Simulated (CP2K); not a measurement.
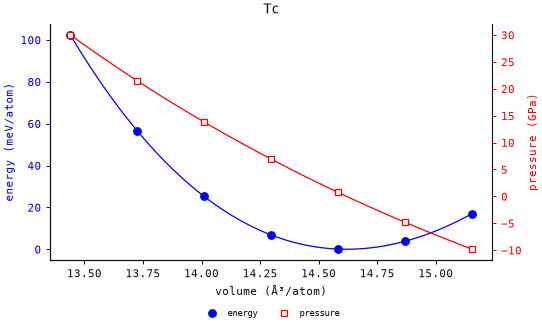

Plotted: energy and pressure against volume for Tc, space group P6_3/mmc (No. 194).

Cell as given: a = 2.740 Å, b = 2.740 Å, c = 4.398 Å, α = 90.00°, β = 90.00°, γ = 120.00°; 2 atoms.

Computed with CP2K 2026.2: DFT in Gaussian orbitals with a plane-wave density, no spin polarisation; energies at scaled volumes of the given cell, shape and fractions fixed, counted from the fit's minimum, third-order Birch-Murnaghan fit. Level: PBE.

- k mesh: 11×11×6
- occupations: Fermi–Dirac
- smearing width: 0.05 eV
- potentials: GTH PBE with UZH TZVP basis
- density cutoff: 6123 eV
- program settings: ngrids 5, basis sets Tc TZVP-MOLOPT-PBE-GTH-q15, cutoff ry 450 Ry, rel cutoff ry 60 Ry

Tabulate the plotted points.

```csv
volume (Å³/atom),energy (meV/atom),pressure (GPa)
13.44,102,30.01
13.73,57,21.48
14.01,25,13.81
14.30,7,6.92
14.58,0,0.73
14.87,4,-4.83
15.16,17,-9.82
```

Limits of the calculation: the atomic fractions, and in a volume scan the shape, are frozen while scaling, which makes layered, chain and framework solids too stiff.

Timing: the PBE equation of state behind this (2 atoms in its input) took 15 min on one thread of Arm Neoverse V1. The host was shared, so the time is rough.
